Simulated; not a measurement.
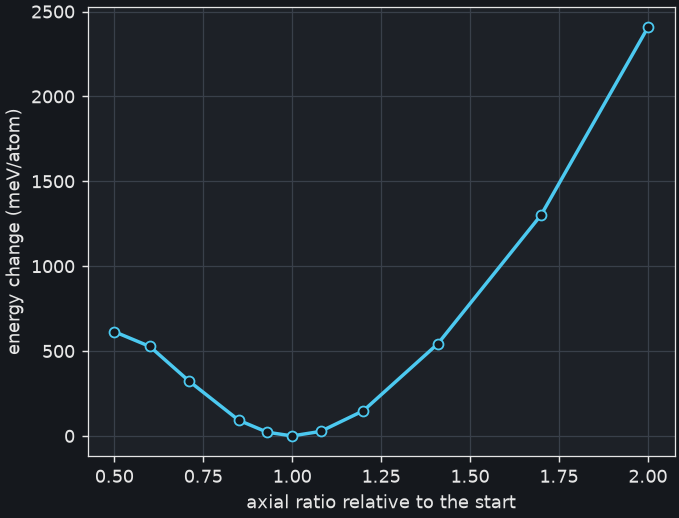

The plot gives the computed energy change against relative axial ratio.

Computed with an electronic-structure code: deformation of a crystal at fixed volume, lengths along the axis scaled against those across it, fractional coordinates fixed, by plane-wave density functional theory with PAW datasets, free energies less that of the undisturbed cell; scalar-relativistic. Level: PBE, no spin polarisation.

**For which of these solids was it computed?**
A. Ag, Fm-3m (No. 225), 17.1 Å³/atom, path tetragonal
B. Cu, Fm-3m (No. 225), 11.8 Å³/atom, path trigonal
C. SnSe₂, P-3m1 (No. 164), 25.7 Å³/atom, path axial

B, Cu: energy change from 0 meV/atom to 2406 meV/atom. The others give: SnSe₂, energy change from 0 meV/atom to 243 meV/atom; Ag, energy change from 0 meV/atom to 475 meV/atom.

For Ag, limits of the calculation: reference crystal is not relaxed.

For Cu, limits of the calculation: reference crystal is not relaxed.

For SnSe₂, limits of the calculation: gap closes along the scan on a mesh chosen for the insulator; reference crystal is not relaxed; shape and atomic fractions are frozen while scaling, which makes layered, chain and framework solids too stiff.

Timing: 33 of the runs behind this (PBE single point) took 4.6 to 24 s of wall time each (median 16 s), on one thread of various Arm Neoverse and Intel Xeon processors. Launch command: `dft run input.yaml --threads 1 --pin off --max-ram 2560MiB --backend cpu --events-out ev --progress --plain --runs-dir out`. The hosts were shared, so the times are rough. The program was a development build.
